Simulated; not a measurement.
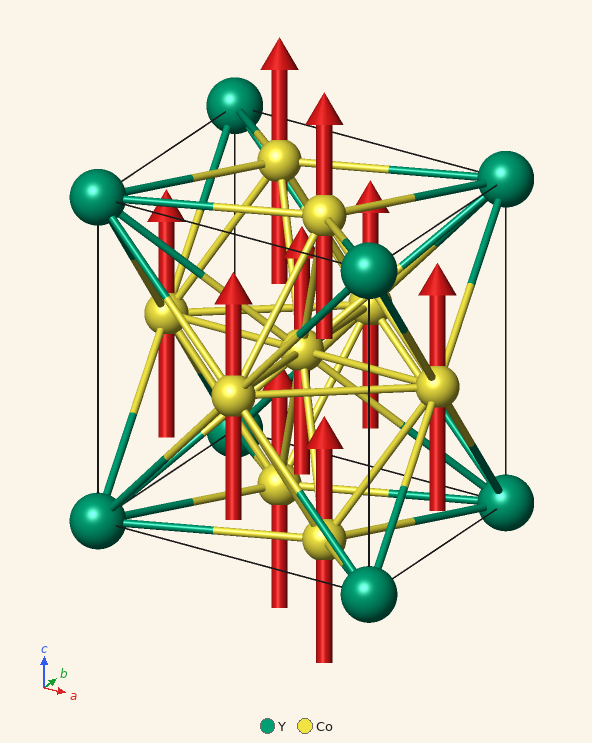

Shown here is a ball-and-stick view of the crystal, taken slightly off an axis. The lines enclose the simulation cell; boundary atoms appear with their images. Arrows are the site magnetic moments above 0.25 μB; longer means larger, and red and blue are up and down (without spin-orbit coupling the axis itself is arbitrary).

This is the state reached for YCo₅. The calculation: unnamed code, DFT PBEsol, scalar-relativistic, plane waves, PAW, with wavefunction cutoff 420 eV, a 12×12×10 mesh of k-points, Gaussian smearing of 0.1 eV, collinear spins.

### What do the arrows say about the order?

Parallel main moments (within this cell). Site moments: 5 Co +1.5 to +1.6 μB. The net spin moment of the whole cell is 7.1 μB, including what lies between the atoms and on sites without an arrow.

Provenance: a structure based on an entry of the Crystallography Open Database. It was relaxed at fixed volume with DFT PBEsol, scalar-relativistic, plane waves, PAW.

At this level of theory the run's own cell isn't at rest (stretched, at -5 GPa), so its distances can differ from those at equilibrium, the more so the softer the solid, and its magnetic state may change on relaxation.

Timing: a run of the PBEsol fixed-volume relaxation behind this (6 atoms in its input) took 56 s on 2 threads of AMD EPYC 9R45 (Zen 5), with a peak memory of 1.1 GiB. Launch command: `dft run input.yaml --threads 2 --pin off --max-ram 5120MiB --backend cpu --events-out ev --progress --plain --runs-dir out`. The host was shared, and the program was a development build.
